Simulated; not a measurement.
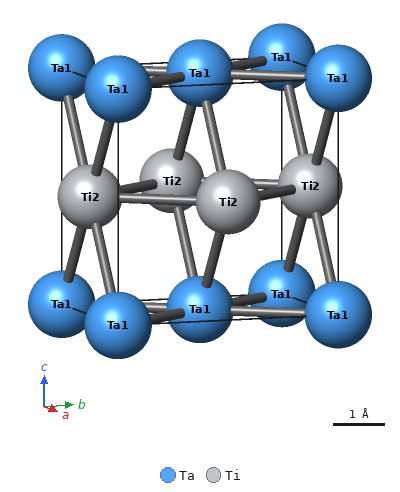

**Figure 1.** The input geometry of the first run (ball-and-stick view of the cell 2 times as large as that of the calculation, set on its symmetry axes, seen slightly off an axis; atoms are numbered from 1 in the order of the input). An atom can appear more than once, as a periodic image. Near neighbours in the periodic cell (some may lie outside the picture): Ta has 4 Ta at 2.82 Å and 4 Ti at 2.86 Å; Ti has 4 Ta at 2.86 Å and 4 Ti at 2.82 Å.

## What a change does: single-point calculation on TaTi

System: TaTi (2 atoms in the cell).
Method of the first run: DFT r2SCAN, scalar-relativistic, plane waves, PAW, no spin polarisation.

The structure derives from a Materials Project entry. Text and figures count atoms from 1; the logs count them from 0 in places.

### Input file, the first run
```yaml
crystal:
  lattice:
    - [1.6328756188, -2.2974925709, 0.0]
    - [1.6328756188, 2.2974925709, 0.0]
    - [0.0, 0.0, 4.6841285287]
  atoms:
    - { symbol: Ta, position: [0.0, 0.0, 0.0] }
    - { symbol: Ti, position: [0.5, 0.5, 0.5] }
basis:
  ecutwfc: 500
  ecutrho_ratio: 4
kpoints:
  mp_grid: { grid: [12, 12, 8] }
hamiltonian:
  xc: r2scan
scf:
  occupations: { method: gaussian, width: 0.05 }
output:
  forces: true
  stress: true
  eigenvalues: true
```

Launched with:
```bash
dft run input.yaml --threads 4 --pin off --max-ram 9216MiB --backend cpu --events-out ev --progress --plain --runs-dir out
```

Hardware: 4 threads of Arm Neoverse V1, 24 GiB of memory available, shared host.

### Output, shortened to warnings, some set-up lines, iterations and results (the first run)
```
Basis set: ecut = 500 eV, 869 PW (Γ), exchange–correlation on 96×96×144 points (64 copies of the dense FFT grid, shifted against one another)
Symmetry: 8 space group operations
k-points: 215 of 1152
Initial density: superposition of atomic densities (neutral atoms: chi_scale 0, normalization atom), corrected by the library's trained network
[...]
SCF iter   1: F=—  HF=-12448.544334 eV  |F-HF|=—  |Δ(HF+E_count)|=         —  Δρ=2.79e-2  dr2=6.42e-1  dr2_τ=3.61e-2  ethr=1.77e-3  ⟨swp⟩=5.3  Hψ=15788  notcnv=0
SCF iter   2: F=—  HF=-12448.549197 eV  |F-HF|=—  |Δ(HF+E_count)|=   4.86e-3  Δρ=1.74e-2  dr2=2.41e-1  dr2_τ=3.01e-2  ethr=1.77e-3  ⟨swp⟩=2.0  Hψ=6242  notcnv=0  defer=88
SCF iter   3: F=—  HF=-12448.537440 eV  |F-HF|=—  |Δ(HF+E_count)|=   1.18e-2  Δρ=3.25e-3  dr2=1.75e-3  dr2_τ=3.18e-4  ethr=9.63e-4  ⟨swp⟩=2.0  Hψ=4715  notcnv=0  defer=88
SCF iter   4: F=—  HF=-12448.539529 eV  |F-HF|=—  |Δ(HF+E_count)|=   2.09e-3  Δρ=1.88e-3  dr2=2.17e-3  dr2_τ=1.16e-4  ethr=7.02e-6  ⟨swp⟩=2.1  Hψ=6613  notcnv=0  defer=88
SCF iter   5: F=—  HF=-12448.539377 eV  |F-HF|=—  |Δ(HF+E_count)|=   1.52e-4  Δρ=9.62e-4  dr2=9.50e-4  dr2_τ=2.55e-5  ethr=7.02e-6  ⟨swp⟩=1.7  Hψ=3758  notcnv=0  defer=88
SCF iter   6: F=—  HF=-12448.539307 eV  |F-HF|=—  |Δ(HF+E_count)|=   6.97e-5  Δρ=1.67e-4  dr2=1.63e-5  dr2_τ=4.65e-7  ethr=3.80e-6  ⟨swp⟩=1.2  Hψ=3622  notcnv=0  defer=88
SCF iter   7: F=—  HF=-12448.539308 eV  |F-HF|=—  |Δ(HF+E_count)|=   1.42e-6  Δρ=4.22e-5  dr2=1.07e-6  dr2_τ=4.23e-8  ethr=6.51e-8  ⟨swp⟩=1.8  Hψ=4117  notcnv=0  defer=88
SCF iter   8: F=-12448.539308 eV  HF=-12448.539308 eV  |F-HF|=3.33e-8  |Δ(HF+E_count)|=   6.67e-8  Δρ=8.55e-6  dr2=4.17e-8  dr2_τ=8.06e-10  ethr=4.00e-10  ⟨swp⟩=5.0  Hψ=14358 …
SCF 1 converged in 8 iterations: F = -12448.539308 eV  dr2 = 4.17e-8
SCF converged after 8 iterations
Free energy (F): -12448.539308 eV
Harris-Foulkes:  -12448.539308 eV  (|F-HF|=3.33e-8)
Internal energy: -12448.534705 eV  (E = F + TS)
E sigma→0 (E₀):  -12448.537007 eV
Entropy (-TS):   -0.004603 eV (-2.301 meV/atom)
Fermi energy:    15.984703 eV
--- Per-component energies (eV) ---
  E_band       = -285.282362
  E_kinetic    = 639.581825
  E_local      = -1350.406094  (includes V_loc(G=0)·N_el)
  E_nonlocal   = 22.370910
  E_hartree    = 519.008083
  E_xc         = -297.220464
  E_vxc        = -354.829931  (∫ρ·V_xc dr)
  E_paw        = -9479.645931  (= ΣΔE_a)
  E_vpaw       = -300.428309  (= ΣTr[D̂ρ^β])
  E_aug_tail   = 0.000174  (compensation charges beyond the density's cutoff)
  E_vtau       = 20.410914  (kinetic-family band-sum trace: ∫τ·v_τ [+ j·A + Jᵃ·Aᵃ] dr)
  E_ewald      = -2501.213469
  E_core_change = -1.009737  (= ΣΔE_core)
  E_smearing   = -0.004603  (= −TS)
  E_closure    = -0.000000  (closes the sum)
  Σ components = -12448.539308   (vs F -12448.539308, Δ=0.00e0)
--- Forces (eV/Å), atoms counted from 1 ---
  atom   1  Ta     0.00000000    -0.00000000     0.00000000
  atom   2  Ti     0.00000000     0.00000000     0.00000000
  max |Σ_I F_I| component: 3.25e-30 eV/Å
--- Stress (GPa, compression-positive) ---
       -0.380215       0.000000       0.000000
        0.000000      -0.260559       0.000000
        0.000000       0.000000      -0.360537
  P = ⅓ Tr σ = -0.3338 GPa (-3.338 kbar)
```

For the second run the input was changed thus:
```diff
-  ecutwfc: 500
+  ecutwfc: "500 eV"
+  hubbard: { sites: [{ species: Ti, l: d, u_eff: 4.0 }], double_counting: amf }
+  algorithm: density_mixing
-  eigenvalues: true
```

Predict how the results change.

The total energies belong to different models, so their difference says nothing on which is more stable or more accurate. The pressure goes from −0.33 to 0.86 GPa. The SCF takes 15 iterations against 8. On the same kind of shared host the second run took about 1.6 times as long. The two runs start from different initial densities, which also moves the count.

### Output, shortened to warnings, some set-up lines, iterations and results (the second run)
```
Basis set: ecut = 500 eV, 869 PW (Γ), exchange–correlation on 96×96×144 points (64 copies of the dense FFT grid, shifted against one another)
Symmetry: 8 space group operations
k-points: 215 of 1152
Initial density: superposition of atomic densities (chi_scale 0.1, normalization cell, long waves kept (reshape's long-wave potential 0.00 eV rms))
[...]
SCF iter   1: F=—  HF=-12448.761720 eV  |F-HF|=—  |Δ(HF+E_count)|=         —  Δρ=6.47e-2  dr2=1.98e0  dr2_τ=4.11e-2  ethr=3.10e-3  ⟨swp⟩=5.2  Hψ=15212  notcnv=0
SCF iter   2: F=—  HF=-12448.585211 eV  |F-HF|=—  |Δ(HF+E_count)|=   1.77e-1  Δρ=2.97e-2  dr2=6.34e-1  dr2_τ=4.95e-2  ethr=3.10e-3  ⟨swp⟩=2.5  Hψ=8176  notcnv=0  defer=87
SCF iter   3: F=—  HF=-12448.890874 eV  |F-HF|=—  |Δ(HF+E_count)|=   3.06e-1  Δρ=5.75e-2  dr2=3.74e0  dr2_τ=1.29e-1  ethr=2.54e-3  ⟨swp⟩=3.1  Hψ=7590  notcnv=0  defer=85  …
SCF iter   4: F=—  HF=-12448.544403 eV  |F-HF|=—  |Δ(HF+E_count)|=   3.46e-1  Δρ=1.34e-2  dr2=5.67e-2  dr2_τ=2.00e-3  ethr=2.54e-3  ⟨swp⟩=2.4  Hψ=7145  notcnv=0  defer=84
SCF iter   5: F=—  HF=-12448.563595 eV  |F-HF|=—  |Δ(HF+E_count)|=   1.92e-2  Δρ=5.16e-3  dr2=2.14e-2  dr2_τ=4.04e-4  ethr=2.27e-4  ⟨swp⟩=2.3  Hψ=7020  notcnv=0  defer=83
[... 6 lines ...]
SCF iter  12: F=—  HF=-12448.574838 eV  |F-HF|=—  |Δ(HF+E_count)|=   1.25e-5  Δρ=8.95e-5  dr2=3.99e-6  dr2_τ=9.08e-8  ethr=9.13e-7  ⟨swp⟩=1.8  Hψ=3958  notcnv=0  defer=76
SCF iter  13: F=—  HF=-12448.574846 eV  |F-HF|=—  |Δ(HF+E_count)|=   8.00e-6  Δρ=3.06e-5  dr2=1.58e-7  dr2_τ=1.11e-8  ethr=1.60e-8  ⟨swp⟩=2.0  Hψ=6165  notcnv=0  defer=76
SCF iter  14: F=—  HF=-12448.574847 eV  |F-HF|=—  |Δ(HF+E_count)|=   7.97e-7  Δρ=2.07e-5  dr2=2.84e-7  dr2_τ=8.00e-9  ethr=4.00e-10  ⟨swp⟩=7.4  Hψ=16927  notcnv=0
SCF iter  15: F=-12448.574847 eV  HF=-12448.574847 eV  |F-HF|=2.22e-8  |Δ(HF+E_count)|=   1.25e-7  Δρ=1.01e-5  dr2=2.62e-8  dr2_τ=1.17e-9  ethr=4.00e-10  ⟨swp⟩=2.8  Hψ=11823  …
SCF 1 converged in 15 iterations: F = -12448.574847 eV  dr2 = 2.62e-8
SCF converged after 15 iterations
Free energy (F): -12448.574847 eV
Harris-Foulkes:  -12448.574847 eV  (|F-HF|=2.22e-8)
Internal energy: -12448.570769 eV  (E = F + TS)
E sigma→0 (E₀):  -12448.572808 eV
Entropy (-TS):   -0.004078 eV (-2.039 meV/atom)
Fermi energy:    15.988755 eV
--- Per-component energies (eV) ---
  E_band       = -284.811355
  E_kinetic    = 639.939994
  E_local      = -1351.409756  (includes V_loc(G=0)·N_el)
  E_nonlocal   = 22.633441
  E_hartree    = 519.787476
  E_xc         = -297.291002
  E_vxc        = -354.915642  (∫ρ·V_xc dr)
  E_hubbard    = -0.162979  (on-site DFT+U / exact-exchange correction)
  E_vhub       = -0.326008  (the Hubbard potential's part of the band-sum identity)
  E_paw        = -9479.844909  (= ΣΔE_a)
  E_vpaw       = -300.720530  (= ΣTr[D̂ρ^β])
  E_aug_tail   = 0.000174  (compensation charges beyond the density's cutoff)
  E_vtau       = 20.410737  (kinetic-family band-sum trace: ∫τ·v_τ [+ j·A + Jᵃ·Aᵃ] dr)
  E_ewald      = -2501.213469
  E_core_change = -1.009737  (= ΣΔE_core)
  E_smearing   = -0.004078  (= −TS)
  E_closure    = -0.000000  (closes the sum)
  Σ components = -12448.574847   (vs F -12448.574847, Δ=0.00e0)
DFT+U double counting: amf (around mean field; hamiltonian.hubbard.double_counting)
--- Forces (eV/Å), atoms counted from 1 ---
  atom   1  Ta     0.00000000    -0.00000000     0.00000000
  atom   2  Ti     0.00000000     0.00000000     0.00000000
  max |Σ_I F_I| component: 6.31e-30 eV/Å
--- Stress (GPa, compression-positive) ---
        3.030364       0.000000       0.000000
        0.000000      -0.396868       0.000000
        0.000000      -0.000000      -0.061321
  P = ⅓ Tr σ = 0.8574 GPa (8.574 kbar)
Occupation matrices written to [file]
```

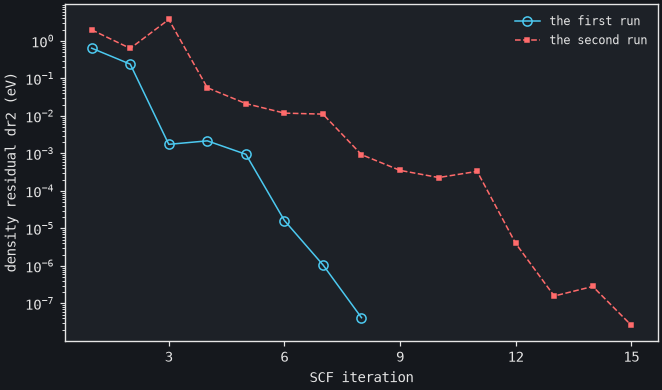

**Figure 2.** Convergence of the two runs: density residual dr2 against the SCF iteration. The first run takes 8 iterations in all, and the second run takes 15.

### The two runs side by side

| quantity | the first run | the second run |
| --- | --- | --- |
| outcome | converged | converged |
| free energy per atom (eV) | −6224.2697 | −6224.2874 |
| energy per atom, smearing taken to zero (eV) | −6224.2685 | −6224.2864 |
| gap on the mesh (eV) | 0.00 | – |
| pressure (GPa) | −0.33 | 0.86 |
| largest force (eV/Å) | 0.000 | 0.000 |
| SCF iterations | 8 | 15 |
| irreducible k-points | 215 | 215 |
| plane waves at Γ | 869 | 869 |
| wall time (shared host) | 5.4 s | 8.4 s |

For both runs: Spin–orbit coupling is left out, which matters for Ta.
